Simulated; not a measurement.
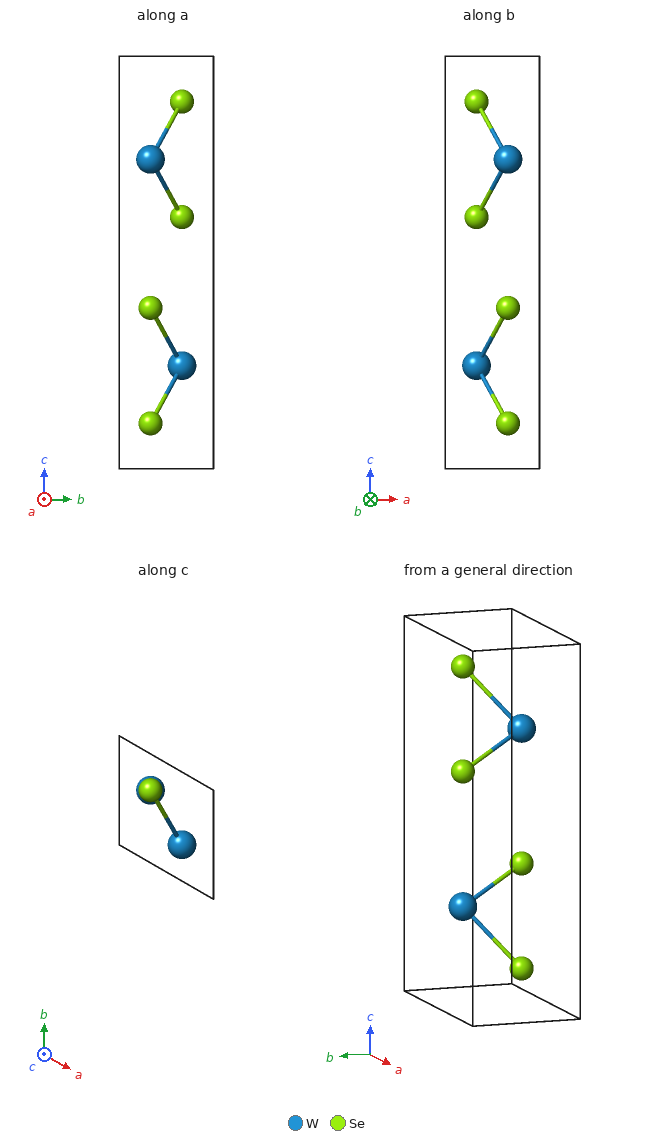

Drawn in the ball-and-stick manner and seen along the a axis, along the b axis, along the c axis and from a general direction. One conventional unit cell is framed, with atoms on its boundary repeated.

Counted as bonded: Se–W up to 3.14 Å (cut-off distances).

Read off the composition.

Answer. WSe2. The cell holds 2 W, 4 Se, counting shared atoms by their share.

Space group?

Answer. P6_3/mmc (No. 194), with W on 2c and Se on 4f.

Describe the connectivity.

Answer. The bonds build WSe2 layers parallel to (001).

The model was built from a structure listed in the Materials Project. It was relaxed with the program, DFT PBEsol, scalar-relativistic, plane waves, PAW under a constraint or pressure on the cell, so some stress remains.

At this level of theory the run's own cell isn't at rest (compressed, at 10 GPa), so its distances can differ from those at equilibrium, the more so the softer the solid.

Cost: the run behind this (6 atoms in its input) took 59 s on one thread of Intel Xeon 6975P-C (Granite Rapids), with a peak memory of 0.58 GiB. The host was shared, so the time is rough. The program was a development build.
